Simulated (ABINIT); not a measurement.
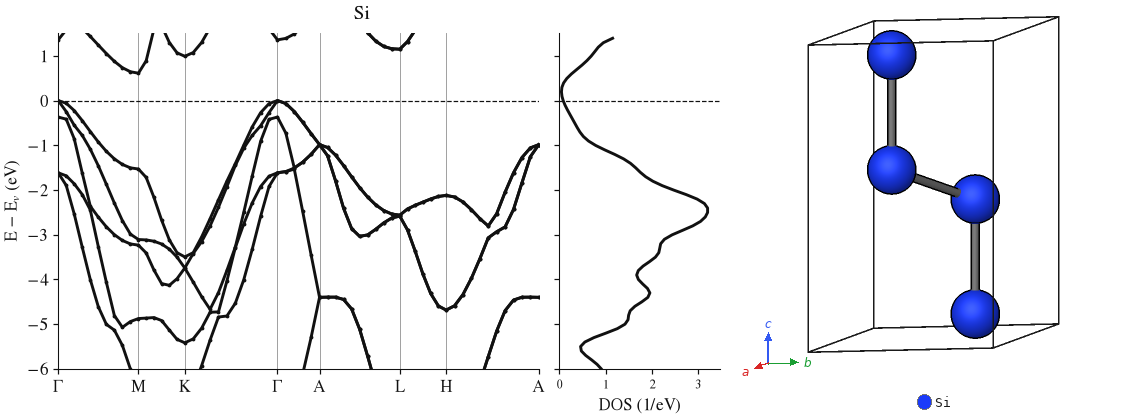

Band structure and density of states, beside the structure. Energies are counted from the top of the valence band. The path runs straight from each named point to the next. The DOS curve is built from the levels of the k mesh with Gaussians 0.55 eV wide, which also blur the band edges; ripples of that width can come from the mesh.

The material is hexagonal-diamond (lonsdaleite-type) Si, space group P6_3/mmc, 4 atoms in the cell; a = 3.831 Å, c = 6.333 Å (hexagonal axes).

Method: r2SCAN, JTH PAW PBE v2.0, no spin polarisation, no spin-orbit coupling, 8×8×4 k mesh, 490 eV cutoff (ABINIT 10.8.3 (patched build)).

**Read off the fundamental gap and say whether it is direct.**

The bands leave a gap. The gap along this path is 0.61 eV and indirect, from the valence-band top at Γ to the conduction-band bottom at M; the smallest direct gap is 1.36 eV, at Γ.

**Where is the tallest peak of the filled states in the window?**

Within the window shown, the tallest peak of the filled states lies 2.4 eV under the valence-band top, at about 3.2 states per eV and cell.

**How many bands meet at the valence-band top?**

Two bands meet at the valence-band top at Γ: it is doubly degenerate (spin aside).

**What are the direct gaps at K, M and L?**

The direct gaps are 4.49 eV at K, 2.15 eV at M and 3.71 eV at L.

The PAW data sets were made with another functional. LDA, GGA and most meta-GGA functionals understate gaps. This isn't the form of Si at room conditions, which is diamond.

Time and hardware: a run of the r2SCAN band structure behind this (4 atoms in its input) needed 9.9 min of wall time on one thread of Arm Neoverse V2. Launch command: `abinit run.abi > log 2>&1`. The host was shared, so the time is rough.
